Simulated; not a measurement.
# Ca$_{3}$BiN: geometry relaxation

The run: geometry relaxation of Ca$_{3}$BiN (5 atoms in the cell). Method and program: DFT PBE, scalar-relativistic, plane waves, PAW, no spin polarisation.

The structure derives from an entry of the Crystallography Open Database. It belongs to a series of runs on one base structure; here: cell and atoms relaxed tightly for response. Figures and captions count atoms from 1; the log counts them from 0 in places.

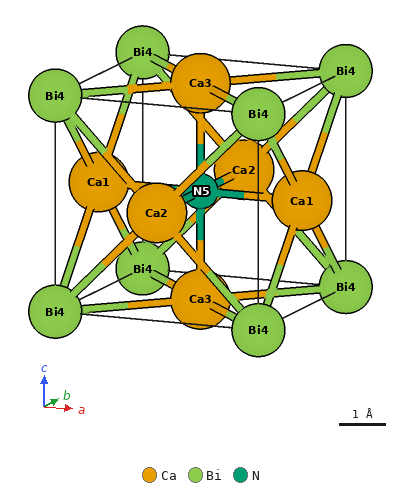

*The input geometry (ball-and-stick view of the cell of the calculation, seen slightly off an axis; atoms are numbered from 1 in the order of the input).*

### Summary

```csv
quantity,value
outcome,converged
space group (tolerance 0.01 Å),Pm-3m (221)
electrons treated,50
free energy,−18236.2591 eV
Fermi energy,8.998 eV
gap on the k-point mesh,0.39 eV
pressure,0.00 GPa
final volume,118.47 Å³
largest force (length of the vector) at the end,under 0.001 eV/Å
final cell,"a = 4.911 Å, b = 4.911 Å, c = 4.911 Å, α = 90.00°, β = 90.00°, γ = 90.00°"
hardware,"2 threads of Intel Xeon @ 2.90GHz (Ice Lake), 64 GiB of memory available, shared host"
wall time,7.7 s (CPU time 13 s)
peak memory,0.5 GiB
```

### Notes

Spin–orbit coupling is left out, which matters for Bi.

### Input file
```yaml
crystal:
  lattice:
    - [4.9113906011, 0.0, 0.0]
    - [0.0, 4.9113906011, 0.0]
    - [0.0, 0.0, 4.9113906011]
  atoms:
    - { symbol: Ca, position: [0.0, 0.5, 0.5] }
    - { symbol: Ca, position: [0.5, 0.0, 0.5] }
    - { symbol: Ca, position: [0.5, 0.5, 0.0] }
    - { symbol: Bi, position: [0.0, 0.0, 0.0] }
    - { symbol: "N", position: [0.5, 0.5, 0.5] }
basis:
  ecutwfc: 420
kpoints:
  mp_grid: { grid: [8, 8, 8] }
hamiltonian:
  xc: pbe
scf:
  occupations: { method: fixed }
output:
  forces: true
  stress: true
  eigenvalues: true
relax:
  adjacent_minimum: "off"
  f_tol: 0.001
  max_steps: 60
  cell: { stress_tol: 0.01 }
```

Command:
```bash
dft run input.yaml --threads 2 --pin off --max-ram 6144MiB --backend cpu --events-out ev --progress --plain --runs-dir out
```

### Output
```
Engine: dft, x86_64-unknown-linux-gnu
Pseudopotentials: kind: paw
Pseudopotential: Ca, paw, valence charge 10, recommended cutoff 420 eV (normal), Ca.paw
Pseudopotential: Bi, paw, valence charge 15, recommended cutoff 420 eV (normal), Bi.paw
Pseudopotential: N, paw, valence charge 5, recommended cutoff 420 eV (normal), N.paw
Functional definition: PBE
  parameter kappa = 0.804
  parameter beta = 0.06672455060314922
  exchange = pbe_x(kappa = kappa, mu = beta*pi^2/3)
  correlation = pbe_c(beta = beta)
Crystal: 5 atoms, lattice volume = 118.471 Å³
Basis set: ecut = 420 eV, 2325 PW (Γ), exchange–correlation on 72×72×72 points (8 copies of the dense FFT grid, shifted against one another)
Bands: 30, of which v1, the nominal top of the filled ones, is band 25 counted from 1 (24 counted from 0)
Symmetry: 48 space group operations
Space group: Pm-3m (ITA 221), of the structure as read, at distance tolerance 4.9e-5 Å
k-points: 35 of 512
Non-local potential: Ca, projectors of the file, l = 0: 3, l = 1: 2, l = 2: 2
Non-local potential: Bi, projectors of the file, l = 0: 2, l = 1: 2, l = 2: 2, l = 3: 2
Non-local potential: N, projectors of the file, l = 0: 2, l = 1: 2, l = 2: 1
PAW form: soft (Blöchl's): semilocal exchange-correlation on the pseudo side does not see the compensation charge
PAW one-centre angular grid: Ca, 110 points (default); XC on 64 Gauss nodes
PAW one-centre angular grid: Bi, 590 points (default); XC on 64 Gauss nodes
PAW one-centre angular grid: N, 110 points (default); XC on 64 Gauss nodes
Initial density: superposition of atomic densities (neutral atoms: chi_scale 0, normalization atom), corrected by the library's trained network
Initial wavefunctions: pseudopotential atomic-orbital guess
Functional: x = pbe(κ = 0.804, μ = 0.2195149727645171), c = pbe(β = 0.06672455060314922)
SCF iter   1: F=—  HF=-18236.257548 eV  |F-HF|=—  |Δ(HF+E_count)|=         —  Δρ=1.17e-3  dr2=3.15e-3  ethr=1.77e-3  ⟨swp⟩=4.6  Hψ=3847  notcnv=0  defer=83
preconditioner: auto → Resta (q_TF=auto, 2.363 Å⁻¹)  ε∞=2.6  [insulator: Δε(μ)=0.386 eV  Ē_g=17.691 eV  n_scr=26 (ndim 8)  ℏωp=22.6 eV  f_vac=0.000  ε∞_Penn≈2.6]
SCF iter   2: F=—  HF=-18236.258980 eV  |F-HF|=—  |Δ(HF+E_count)|=   1.43e-3  Δρ=9.36e-4  dr2=1.55e-3  ethr=6.30e-6  ⟨swp⟩=3.3  Hψ=2410  notcnv=0  defer=103
SCF iter   3: F=—  HF=-18236.258897 eV  |F-HF|=—  |Δ(HF+E_count)|=   8.30e-5  Δρ=6.91e-4  dr2=7.30e-4  ethr=3.09e-6  ⟨swp⟩=2.0  Hψ=1371  notcnv=0  defer=101
SCF iter   4: F=—  HF=-18236.258809 eV  |F-HF|=—  |Δ(HF+E_count)|=   8.82e-5  Δρ=1.87e-4  dr2=5.00e-5  ethr=1.46e-6  ⟨swp⟩=2.0  Hψ=1307  notcnv=0  defer=88
SCF iter   5: F=—  HF=-18236.259053 eV  |F-HF|=—  |Δ(HF+E_count)|=   2.44e-4  Δρ=4.83e-5  dr2=4.50e-6  ethr=1.00e-7  ⟨swp⟩=2.0  Hψ=1298  notcnv=0  defer=53
SCF iter   6: F=—  HF=-18236.259053 eV  |F-HF|=—  |Δ(HF+E_count)|=   5.02e-8  Δρ=1.36e-5  dr2=3.27e-7  ethr=9.01e-9  ⟨swp⟩=2.0  Hψ=1780  notcnv=0  defer=53
SCF iter   7: F=-18236.259053 eV  HF=-18236.259053 eV  |F-HF|=4.00e-11  |Δ(HF+E_count)|=   9.65e-9  Δρ=2.14e-6  dr2=7.68e-9  ethr=2.00e-10  ⟨swp⟩=12.8  Hψ=5942  notcnv=0
SCF 1 converged in 7 iterations: F = -18236.259053 eV  dr2 = 7.68e-9
  greatest PAW one-centre occupation: 0.995 electrons in one spin orbital (limit 2), on the Ca atom at site 0 (counted from 0), in its partial waves of l = 0
relax step   1: F+E_penalty+E_count = -18236.25905301 eV  Δ(F+E_penalty+E_count) = +0.000e0 eV  max|allowed force component| = 1.422e-28 eV/Å  Δτ_max = 0.0000 Å  P = +0.004 GPa  Ω = 118.471 Å³  (7 SCF iters, dr2 threshold 1.00e-7 eV, accepted)
Initial density: handed on by an earlier stage of this run
Initial wavefunctions: pseudopotential atomic-orbital guess (no wavefunctions were taken with the density)
iter 1 solved again at ethr=6.24e-7 eV; its pass at ethr=3.10e-3 eV (dr2=3.12e-4 eV) is discarded
SCF iter   1: F=—  HF=-18236.258796 eV  |F-HF|=—  |Δ(HF+E_count)|=         —  Δρ=5.26e-6  dr2=1.99e-8  ethr=6.24e-7  ⟨swp⟩=3.0  Hψ=6371  notcnv=0  defer=102
eigensolver tolerance schedule: the retry pair's looser diagonalisation over-reported the residual by 15712.31 of it (diagonalisation noise at an unbounded share of the residual, at the tolerance the schedule requests for it); recorded, not acted on — ethr = c·dr2/N_el stays at c = 1.0e-1
preconditioner: auto → Resta (q_TF=auto, 2.363 Å⁻¹)  ε∞=2.6  [insulator: Δε(μ)=0.394 eV  Ē_g=17.708 eV  n_scr=26 (ndim 8)  ℏωp=22.6 eV  f_vac=0.000  ε∞_Penn≈2.6]
SCF iter   2: F=—  HF=-18236.259053 eV  |F-HF|=—  |Δ(HF+E_count)|=   2.57e-4  Δρ=4.80e-6  dr2=3.34e-8  ethr=3.97e-11  ⟨swp⟩=3.9  Hψ=2937  notcnv=0  defer=96
SCF iter   3: F=—  HF=-18236.259053 eV  |F-HF|=—  |Δ(HF+E_count)|=   4.01e-9  Δρ=1.80e-6  dr2=3.02e-9  ethr=3.97e-11  ⟨swp⟩=2.0  Hψ=1288  notcnv=0  defer=96
SCF iter   4: F=—  HF=-18236.259053 eV  |F-HF|=—  |Δ(HF+E_count)|=   2.02e-9  Δρ=4.04e-7  dr2=2.60e-10  ethr=6.04e-12  ⟨swp⟩=2.0  Hψ=1292  notcnv=0  defer=96
SCF iter   5: F=—  HF=-18236.259053 eV  |F-HF|=—  |Δ(HF+E_count)|=  3.64e-12  Δρ=4.71e-7  dr2=1.68e-10  ethr=1.00e-12  ⟨swp⟩=2.0  Hψ=1293  notcnv=0  defer=96
SCF iter   6: F=—  HF=-18236.259053 eV  |F-HF|=—  |Δ(HF+E_count)|=  9.09e-11  Δρ=2.01e-7  dr2=2.62e-11  ethr=1.00e-12  ⟨swp⟩=1.6  Hψ=1059  notcnv=0  defer=96
SCF iter   7: F=—  HF=-18236.259053 eV  |F-HF|=—  |Δ(HF+E_count)|=  2.18e-11  Δρ=1.34e-7  dr2=1.57e-11  ethr=1.00e-12  ⟨swp⟩=1.0  Hψ=1015  notcnv=0  defer=96
SCF iter   8: F=-18236.259053 eV  HF=-18236.259053 eV  |F-HF|=3.64e-12  |Δ(HF+E_count)|=    0.00e0  Δρ=4.53e-8  dr2=1.73e-12  ethr=1.00e-12  ⟨swp⟩=12.7  Hψ=6821  notcnv=0
SCF 2 converged in 8 iterations: F = -18236.259053 eV  dr2 = 1.73e-12
  greatest PAW one-centre occupation: 0.995 electrons in one spin orbital (limit 2), on the Ca atom at site 2 (counted from 0), in its partial waves of l = 0
relax step   2: F+E_penalty+E_count = -18236.25905301 eV  Δ(F+E_penalty+E_count) = -1.979e-9 eV  max|allowed force component| = 1.437e-28 eV/Å  Δτ_max = 0.0000 Å  P = +0.004 GPa  Ω = 118.471 Å³  stress off target by 3.98e-3 GPa  SCF on the basis re-selected at this cell (its energy is not comparable with the rows above)  (8 SCF iters)
```

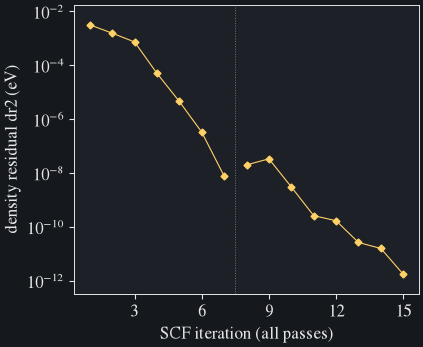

*Convergence of the self-consistent field: density residual dr2 against the SCF iteration. The dotted lines part the SCF passes of the relaxation: geometry steps, rejected trials and re-solves on a re-selected basis.*

The passes take 7 and 8 iterations.

```
basis re-selected at this cell: Δ(F+E_penalty+E_count) = -1.979e-9 eV, ΔP = -0.000 GPa vs the last step (what re-selecting the basis moved, of the pressure what is left beyond the Pulay correction that the steps carried, after the strain that the cell walked since its last selection, with what the two solves' SCF thresholds leave and, on support functions, any second-order correction that the steps lacked; it is no measure of the basis error at this ecutwfc). This SCF's stress stands 3.98e-3 GPa from its target on what of the cell is left free (relax.cell.stress_tol is 1.00e-2 GPa) and its largest allowed force component is 1.44e-28 eV/Å (relax.f_tol is 1.00e-3 eV/Å): within both
SCF converged after 8 iterations
Free energy (F): -18236.259053 eV
Harris-Foulkes:  -18236.259053 eV  (|F-HF|=3.64e-12)
Internal energy: -18236.259053 eV  (E = F + TS)
E sigma→0 (E₀):  -18236.259053 eV
Fermi energy:    8.998303 eV
--- Per-component energies (eV) ---
  E_band       = -468.114415
  E_kinetic    = 1269.899842
  E_local      = -3748.346876  (includes V_loc(G=0)·N_el)
  E_nonlocal   = 793.726529
  E_hartree    = 1226.232342
  E_xc         = -624.755487
  E_vxc        = -736.815080  (∫ρ·V_xc dr)
  E_paw        = -13365.945572  (= ΣΔE_a)
  E_vpaw       = -499.043126  (= ΣTr[D̂ρ^β])
  E_aug_tail   = -0.000390  (compensation charges beyond the density's cutoff)
  E_ewald      = -3787.069441
  E_smearing   = -0.000000  (= −TS)
  E_closure    = -0.000000  (closes the sum)
  Σ components = -18236.259053   (vs F -18236.259053, Δ=0.00e0)
--- Forces (eV/Å), atoms counted from 1 ---
  atom   1  Ca     0.00000000     0.00000000    -0.00000000
  atom   2  Ca    -0.00000000    -0.00000000    -0.00000000
  atom   3  Ca     0.00000000    -0.00000000     0.00000000
  atom   4  Bi    -0.00000000    -0.00000000     0.00000000
  atom   5  N      0.00000000     0.00000000     0.00000000
  max |Σ_I F_I| component: 3.70e-28 eV/Å
--- Stress (GPa, compression-positive) ---
        0.003984       0.000000       0.000000
        0.000000       0.003984       0.000000
        0.000000       0.000000       0.003984
  P = ⅓ Tr σ = 0.0040 GPa (0.040 kbar)
--- Band table (eV; the first three rows and the last of 35) ---
  k-point 0: bands = ["-31.5897", "-31.5216", "-31.5216", "-12.9089", "-12.9089", "-12.9089", "-12.9037", "-12.9037", "-12.7954", "-12.7954", "-12.7954", "-12.6663", "-12.6663", "-12.6663", "-12.3615", "-12.3615", "-12.3615", "-3.2971", "-1.4339", "7.4962", "7.4962", "7.4962", "8.9983", "8.9983", "8.9983", "9.3927", "9.3927", "9.9188", "10.5384", "10.5384"]
  k-point 1: bands = ["-31.5874", "-31.5238", "-31.5215", "-12.9218", "-12.9218", "-12.9102", "-12.9089", "-12.9034", "-12.7891", "-12.7803", "-12.7803", "-12.6641", "-12.6641", "-12.6606", "-12.3762", "-12.3656", "-12.3656", "-3.2523", "-1.4043", "7.1398", "7.5023", "7.5023", "8.2825", "8.7656", "8.7656", "9.5011", "9.7033", "10.5915", "10.7300", "10.8788"]
  k-point 2: bands = ["-31.5810", "-31.5301", "-31.5215", "-12.9458", "-12.9458", "-12.9246", "-12.9088", "-12.9024", "-12.7718", "-12.7488", "-12.7488", "-12.6610", "-12.6610", "-12.6479", "-12.4138", "-12.3756", "-12.3756", "-3.1412", "-1.3311", "6.4555", "7.5307", "7.5307", "7.5636", "8.3621", "8.3621", "9.8028", "10.1109", "10.7400", "11.5851", "11.5851"]
  k-point 34: bands = ["-31.5436", "-31.5436", "-31.5436", "-12.9100", "-12.9100", "-12.9100", "-12.8974", "-12.8974", "-12.8496", "-12.8387", "-12.8387", "-12.8387", "-12.5645", "-12.5645", "-12.5645", "-12.2714", "-12.2714", "-2.4059", "-1.0824", "6.3291", "6.3291", "6.3291", "6.9227", "6.9227", "6.9227", "10.9959", "10.9959", "10.9959", "12.2206", "12.2919"]
--- Relaxed structure (1 steps of the walk, 1 accepted, 1 SCFs on fresh bases) ---
  F+E_penalty+E_count = -18236.25905301 eV   max|allowed force component| = 1.437e-28 eV/Å   (the final SCF, on the basis selected at the relaxed cell)
  cell:  # Å, volume = 118.4714 Å³
    - [4.9113906011, 0.0, 0.0]
    - [0.0, 4.9113906011, 0.0]
    - [0.0, 0.0, 4.9113906011]
  atoms:
    - { symbol: Ca, position: [0.0, 0.49999999999999994, 0.49999999999999994] }
    - { symbol: Ca, position: [0.49999999999999994, 0.0, 0.49999999999999994] }
    - { symbol: Ca, position: [0.49999999999999994, 0.49999999999999994, 0.0] }
    - { symbol: Bi, position: [0.0, 0.0, 0.0] }
    - { symbol: N, position: [0.49999999999999994, 0.49999999999999994, 0.49999999999999994] }
```

### Trajectory as extended XYZ (Å, eV, eV/Å), 2 frames, from step=1 to step=2
```
5
Lattice="4.9114 0.0000 0.0000 0.0000 4.9114 0.0000 0.0000 0.0000 4.9114" Properties=species:S:1:pos:R:3:forces:R:3 step=1 energy=-18236.25905 pressure_GPa=0.00
Ca    0.0000    2.4557    2.4557    0.0000   0.0000   0.0000
Ca    2.4557    0.0000    2.4557    0.0000   0.0000   0.0000
Ca    2.4557    2.4557    0.0000    0.0000   0.0000   0.0000
Bi    0.0000    0.0000    0.0000    0.0000   0.0000   0.0000
N     2.4557    2.4557    2.4557    0.0000   0.0000   0.0000
5
Lattice="4.9114 0.0000 0.0000 0.0000 4.9114 0.0000 0.0000 0.0000 4.9114" Properties=species:S:1:pos:R:3:forces:R:3 step=2 energy=-18236.25905 pressure_GPa=0.00
Ca    0.0000    2.4557    2.4557    0.0000   0.0000   0.0000
Ca    2.4557    0.0000    2.4557    0.0000   0.0000   0.0000
Ca    2.4557    2.4557    0.0000    0.0000   0.0000   0.0000
Bi    0.0000    0.0000    0.0000    0.0000   0.0000   0.0000
N     2.4557    2.4557    2.4557    0.0000   0.0000   0.0000
```

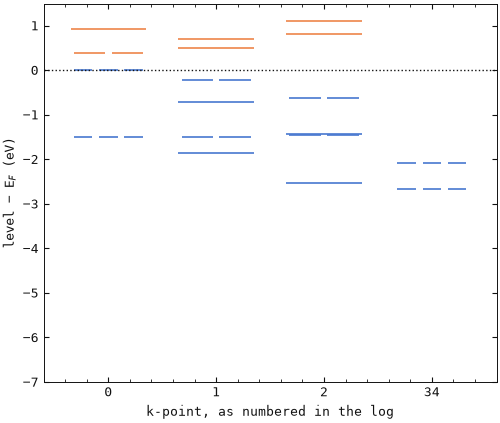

*Kohn–Sham levels near the Fermi level (dotted) at the few k-points that the log prints; levels within 0.02 eV of each other stand side by side.*

Among these points the highest filled and lowest empty levels are 0.39 eV apart, which is the gap on the mesh.
